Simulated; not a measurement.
Input file:

```
crystal:
  lattice:
    - [0.0, 3.0186034123, 3.0186034123]
    - [3.0186034123, 0.0, 3.0186034123]
    - [3.0186034123, 3.0186034123, 0.0]
  atoms:
    - { symbol: Hg, position: [0.0, 0.0, 0.0] }
    - { symbol: Se, position: [0.75, 0.75, 0.75] }
hamiltonian:
  xc: r2scan
  pseudopotentials: { kind: paw }
kpoints:
  mp_grid: { grid: [8, 8, 8] }
scf:
  occupations: { method: fermi_dirac, width: 0.05 }
output:
  forces: true
  stress: true
  eigenvalues: true
  write_density: true
  write_potential: true
  elf: true
  volumetric_format: npy
```

Launched as:

```sh
dft run input.yaml --threads 2 --pin off --max-ram 5632MiB --backend cpu --events-out ev --progress --plain --runs-dir out
```

Below, planes, directions and counts refer to the conventional cell (a = 6.04 Å, b = 6.04 Å, c = 6.04 Å, α = 90.00°, β = 90.00°, γ = 90.00°).

Space group F-43m; computed pressure about 4 GPa in this cell.

Level of theory: Kohn-Sham DFT of a periodic cell, r2SCAN, built-in PAW.

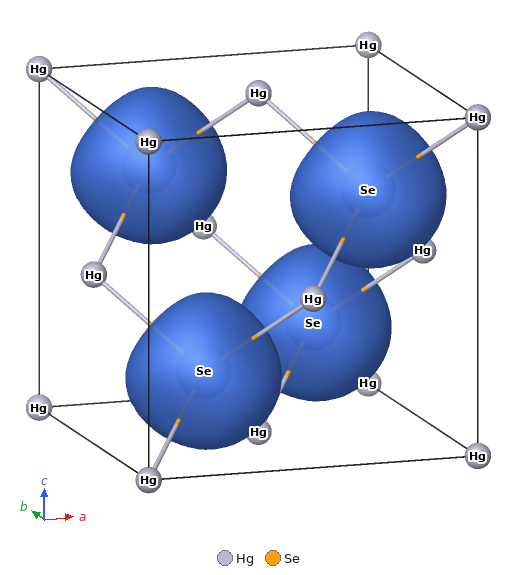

HgSe. Isosurface of the electron localisation function at 0.55 (blue), seen slightly off an axis. Only the valence region is drawn (cores and ρ < 0.01 e/Å³ removed). Sticks mark near contacts.

Core electrons are frozen (PAW), and the valence fields are smoothed inside the atomic spheres.

Identify the bonds, lone pairs and shells in this picture.

Answer. At this value the surface marks out four regions wrapped around Se (the valence shell of each), counted in one cell of 8 atoms. Regions shared between cells count once.

Values along the shortest contacts:
Hg–Se (2.61 Å): the ELF is about 0.35 at the midpoint and 0.20 at its lowest between the atoms.

The r2SCAN single point behind this (2 atoms in its input) took 3.1 s of wall time on 2 threads of Intel Xeon Platinum 8488C (Sapphire Rapids), with a peak memory of 0.55 GiB. The host was shared, so the time is rough. The program was a development build.
